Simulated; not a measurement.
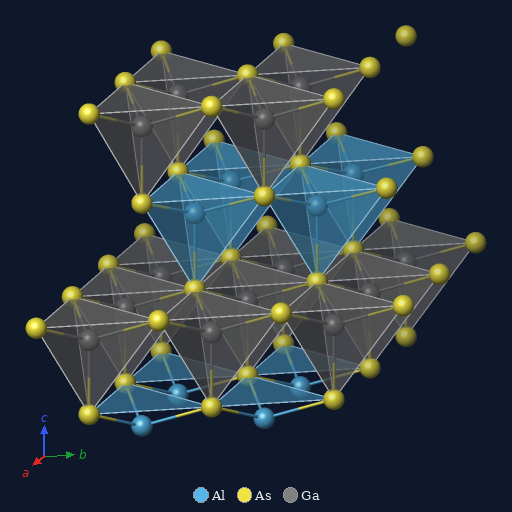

System: Zn on a slab of content AlGaAs₂. The picture shows the clean slab (repeated in the plane, vacuum cut away).

Structure:
```
CELL_PARAMETERS angstrom
4.00850 0.00000 0.00000
-2.00430 3.47150 0.00000
0.00000 0.00000 27.63000
ATOMIC_POSITIONS crystal
Al 0.66667 0.33333 0.30764
As 0.00000 0.00000 0.33701
Ga 0.00000 0.00000 0.42581
As 0.33333 0.66667 0.45551
Al 0.33333 0.66667 0.54639
As 0.66667 0.33333 0.57381
Ga 0.66667 0.33333 0.66559
As 0.00000 0.00000 0.69606
```

Calculation: adsorption at several starting sites on a slab cut from the named crystal, one adsorbate a surface cell, the lower planes held, the adsorption energy counts from the clean slab and the free, spin-polarised adsorbate, negative where bound, plane waves with PAW datasets, Γ-centred k mesh. Level: PBEsol, no spin polarisation.

crystal formula AlGaAs2; crystal space group number 160; Miller index h 0; Miller index k 0; Miller index l 1; top plane As; bottom plane Al; planes 8; surface cell (1, 1); slab thickness as cut 10.63 Å; vacuum 17 Å; surface area 13.92 Å²; wave cutoff 420 eV; k mesh 9×9×1; occupations Gaussian; smearing width 0.05 eV; boundary dipole corrected; adsorbate Zn.

Sites are named by a rule of distances and placed in fractions of the cell vectors a and b; the slab's top layers relax too; key: 1 = top site at (0.00, 0.00); 2 = hollow site at (0.33, 0.67).

What does the calculation give for the adsorption energy of each starting site?

Among these starts the lowest is no. 2, at −1.161 eV; no. 1 is 0.424 eV higher. The height over highest slab atom, in Å, is 2.533 for no. 1 and 1.032 for no. 2. The dipole change, in e Å, is 0.081 for no. 1 and 0.182 for no. 2.

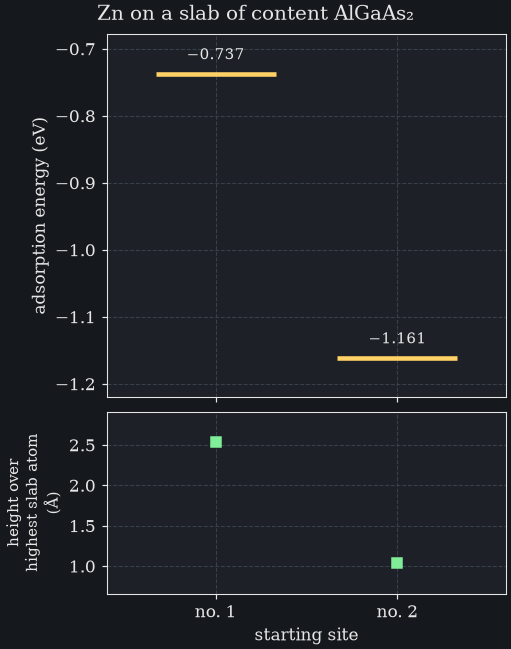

Note: xc potential rough in thin density.

Run times: 3 timed runs behind this (PBEsol relaxation; inputs of 8 to 9 atoms) took 23 to 47 s of wall time each, on 2 threads of AMD EPYC 9R45 (Zen 5). Launch command: `dft run input.yaml --threads 2 --pin off --max-ram 5120MiB --backend cpu --events-out ev --progress --plain --runs-dir out`. The hosts were shared with other jobs. The program was a development build.
